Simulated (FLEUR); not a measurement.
## A series of single points on TiSe

System: TiSe (P6₃/mmc, 4 atoms in the cell).
Method: Kohn-Sham DFT of a periodic cell, PBEsol, all-electron, no spin polarisation (FLEUR MaX-R8.1 (later development tree)).

The 7 runs differ only in the geometry, by an even scaling of the cell at fixed fractional positions. The structure derives from an entry of the Crystallography Open Database.

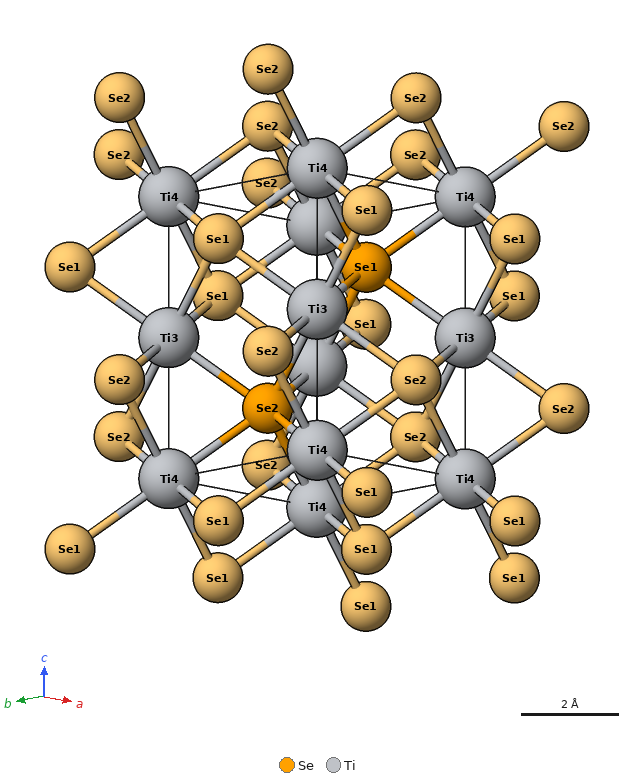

Figure 1. The structure of run 4 (ball-and-stick view of the cell of the calculation, seen at an oblique angle; neighbours outside the cell are drawn fainter; atoms are numbered from 1 in the order of the input). An atom can appear more than once, as a periodic image.

**Input of run 4**
```
<?xml version="1.0" encoding="UTF-8" standalone="no"?>
<fleurInput fleurInputVersion="0.39">
   <comment>
      TiSe                                                                                                
   </comment>
   <calculationSetup>
      <cutoffs Kmax="4.47" Gmax="13.9" GmaxXC="13.9" numbands="0"/>
      <scfLoop itmax="60" minDistance="0.00001" maxIterBroyd="15" imix="Anderson" alpha="0.05" precondParam="0.0" spinf="2.0" sdNocoIR="T"/>
      <coreElectrons ctail="T" frcor="F" kcrel="0" coretail_lmax="0"/>
      <xcFunctional name="PBEs" relativisticCorrections="F"/>
      <magnetism jspins="1"/>
      <soc l_soc="F" theta="0.0" phi="0.0" spav="F"/>
      <expertModes spex="0" secvar="F"/>
      <geometryOptimization l_f="T" forcealpha="1.0" forcemix="BFGS" epsdisp="0.0005" epsforce="0.0002"/>
      <ldaU l_linMix="F" mixParam="0.05" spinf="1.0"/>
   </calculationSetup>
   <cell>
      <bzIntegration valenceElectrons="56.0" mode="hist" fermiSmearingEnergy="0.00183747">
         <kPointListSelection listName="default-1"/>
         <!-- k-points included here -->
         <xi:include xmlns:xi="http://www.w3.org/2001/XInclude" href="kpts.xml"> </xi:include>
      </bzIntegration>
      <!-- symmetry operations included here -->
      <xi:include xmlns:xi="http://www.w3.org/2001/XInclude" href="sym.xml"> </xi:include>
      <bulkLattice scale="1.0">
         <bravaisMatrix>
            <row-1>    6.7255352774514003     0.0000000000000000     0.0000000000000000</row-1>
            <row-2>   -3.3627676387257002     5.8244844043802626     0.0000000000000000</row-2>
            <row-3>    0.0000000000000000     0.0000000000000000    11.7540964950119982</row-3>
         </bravaisMatrix>
      </bulkLattice>
   </cell>
   <atomSpecies>
      <species name="Selenium (Se)" element="Se" atomicNumber="34">
         <mtSphere radius="2.19" gridPoints="747" logIncrement="0.017"/>
         <atomicCutoffs lmax="9" lnonsphr="9"/>
         <electronConfig flipSpins="F">
            <coreConfig>(1s1/2) (2s1/2) (2p1/2) (2p3/2) (3s1/2) (3p1/2) (3p3/2)</coreConfig>
            <valenceConfig>(3d3/2) (3d5/2) (4s1/2) (4p1/2) (4p3/2)</valenceConfig>
            <stateOccupation state="(4p1/2)" spinUp="0.666667" spinDown="0.666667"/>
            <stateOccupation state="(4p3/2)" spinUp="1.333333" spinDown="1.333333"/>
         </electronConfig>
         <energyParameters s="4" p="4" d="4" f="4"/>
         <lo type="SCLO" l="2" n="3" eDeriv="0"/>
         <lo type="SCLO" l="0" n="4" eDeriv="2"/>
         <lo type="SCLO" l="1" n="4" eDeriv="2"/>
         <lo type="SCLO" l="3" n="4" eDeriv="2"/>
      </species>
      <species name="Titanium (Ti)" element="Ti" atomicNumber="22">
         <mtSphere radius="2.19" gridPoints="747" logIncrement="0.016"/>
         <atomicCutoffs lmax="9" lnonsphr="9"/>
         <electronConfig flipSpins="F">
            <coreConfig>(1s1/2) (2s1/2) (2p1/2) (2p3/2)</coreConfig>
            <valenceConfig>(3s1/2) (3p1/2) (3p3/2) (4s1/2) (3d3/2) (3d5/2)</valenceConfig>
            <stateOccupation state="(3d3/2)" spinUp="0.400000" spinDown="0.400000"/>
            <stateOccupation state="(3d5/2)" spinUp="0.600000" spinDown="0.600000"/>
         </electronConfig>
         <energyParameters s="4" p="4" d="3" f="4"/>
         <lo type="SCLO" l="0" n="3" eDeriv="0"/>
         <lo type="SCLO" l="1" n="3" eDeriv="0"/>
         <lo type="SCLO" l="1" n="3" eDeriv="1"/>
         <lo type="SCLO" l="2" n="3" eDeriv="2"/>
         <lo type="SCLO" l="3" n="4" eDeriv="2"/>
      </species>
   </atomSpecies>
   <atomGroups>
      <atomGroup species="Selenium (Se)">
         <relPos label="                   1">-1.000/3.000 1.000/3.000 -1.000/4.000</relPos>
         <relPos label="                   2">1.000/3.000 -1.000/3.000 1.000/4.000</relPos>
         <force calculate="T" relaxXYZ="TTT"/>
      </atomGroup>
      <atomGroup species="Titanium (Ti)">
         <relPos label="                   3">.0000000000 .0000000000 1.000/2.000</relPos>
         <relPos label="                   4">.0000000000 .0000000000 .0000000000</relPos>
         <force calculate="T" relaxXYZ="TTT"/>
      </atomGroup>
   </atomGroups>
   <output dos="F" band="F" slice="F">
      <checks vchk="F" cdinf="F"/>
      <bandDOS minEnergy="-.5*Htr" maxEnergy="0.5*Htr" sigma="0.015" storeEVData="T"/>
      <vacuumDOS vacdos="F" integ="F" star="F" nstars="0" locx1="0.0" locy1="0.0" locx2="0.0" locy2="0.0" nstm="0" tworkf="0.0"/>
      <unfoldingBand unfoldBand="F" supercellX="1" supercellY="1" supercellZ="1"/>
      <plotting iplot="0" polar="F">
         <plot TwoD="T" vec1="  1.0  0.0  0.0" vec2="  0.0  1.0  0.0" vec3="  0.0  0.0  1.0" zero="  0.0  0.0  0.0" file="plot"/>
      </plotting>
      <chargeDensitySlicing numkpt="0" minEigenval="0.0" maxEigenval="0.0" nnne="0" pallst="F"/>
      <specialOutput eonly="F"/>
      <moessbauerParams electricFieldGradient="T" isomerShift="T" coreHyperfine="T" valenceHyperfine="T"/>
      <magneticCircularDichroism mcd="F" energyLo="-10.0" energyUp="0.0"/>
   </output>
  <!-- We include the file relax.xml here to enable relaxations (see documentation) -->
  <xi:include xmlns:xi="http://www.w3.org/2001/XInclude" href="relax.xml"> <xi:fallback/> </xi:include>
</fleurInput>
```

Command:
```bash
inpgen -f crystal.txt -profile fastHighL; fleur_MPI
```

Run 5 has the same physical settings and fractional positions; its lattice vectors (Å) are:
```
   3.582570    0.000000    0.000000
  -1.791285    3.102597    0.000000
   0.000000    0.000000    6.261193
```

**Results, with one run withheld**

```tsv
run	volume per atom (Å³)	free energy per atom, from the lowest run given (meV)
1	16.034	21.68
2	16.375	8.25
3	16.716	1.26
4	17.058	0.00
5	17.399	?
6	17.740	12.38
7	18.081	25.01
```

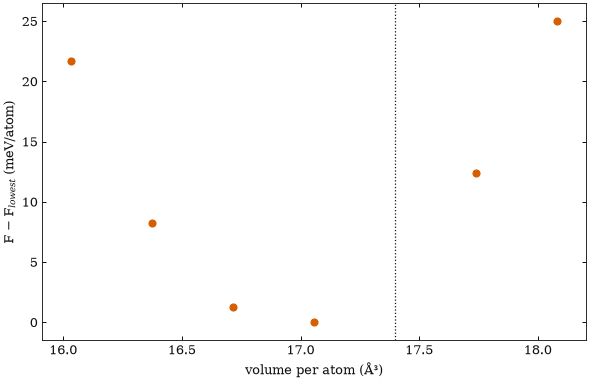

Figure 2. Free energy per atom of the runs given; the dotted line marks run 5.

What should run 5 give?

A cubic polynomial in V^(−2/3) (the Birch–Murnaghan form), fitted to the 6 runs given, misses them by at most 0.01 meV per atom. With x = V^(−2/3) − 0.15140 Å⁻², it reads F = −0.1951 − 74.831 x + 6.4202e+05 x² + 1.0324e+06 x³ (meV per atom). At run 5 it gives 3.89 meV per atom, and the run itself gives 3.89. The fit has its minimum at 16.965 Å³ per atom, where V d²F/dV² gives 124 GPa. Cell shape and fractional positions are held, so this is the stiffness under even scaling; the relaxed bulk modulus wasn't computed.

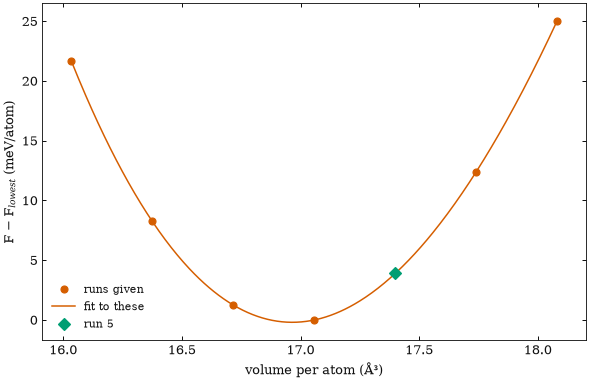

Figure 3. The fit and the withheld run.

**Output (run 5)**
```
Welcome to FLEUR        (www.flapw.de)
      MaX-Release 8.1          (www.max-centre.eu)

 ========== k-point set info ==========
 Selected k-point list: default-1
 k-point list type: mesh
 9 x 9 x 5
 Number of k points: 36

 ------------Calculation Setup---------------------------
 Number of MPI-tasks      :            1
 Number of PE/node        :            1
 Number of OMP-threads    :            1
 Most efficient MPI parallelization for:
           1           2           3           4           6           9          12          18          36
 Additional eigenvalue parallelization possible
 Number of basis functions:          863
 Approximate size of matrices (H+S) per k-point:         0.011 GB
 --------------------------------------------------------

 Iteration:     1   Distance:       5.18277355 me/bohr^3

 Iteration:     2   Distance:       4.83130251 me/bohr^3

 Iteration:     3   Distance:       1.86547693 me/bohr^3

 Iteration:     4   Distance:       0.89485087 me/bohr^3

 Iteration:     5   Distance:       0.72509364 me/bohr^3

 Iteration:     6   Distance:       0.18964610 me/bohr^3

 Iteration:     7   Distance:       0.14700681 me/bohr^3

 Iteration:     8   Distance:       0.05310066 me/bohr^3

 Iteration:     9   Distance:       0.00927872 me/bohr^3

 Iteration:    10   Distance:       0.00915865 me/bohr^3

 Iteration:    11   Distance:       0.00110472 me/bohr^3

 Iteration:    12   Distance:       0.00071980 me/bohr^3

 Iteration:    13   Distance:       0.00018925 me/bohr^3

 Iteration:    14   Distance:       0.00002782 me/bohr^3

 Iteration:    15   Distance:       0.00001644 me/bohr^3

 Iteration:    16   Distance:       0.00001477 me/bohr^3

 Iteration:    17   Distance:       0.00000954 me/bohr^3

 ********************************************************************
 Run finished successfully
 Stop message:
   all done
 ********************************************************************
```

Wall times with 4 atoms in the input: PBEsol equation of state (6 runs), 2.5 to 3.5 min each; PBEsol single point, 4.4 min. They ran on one thread of Arm Neoverse V1. This isn't a like-for-like benchmark. The hosts were shared with other jobs, which can slow a run.
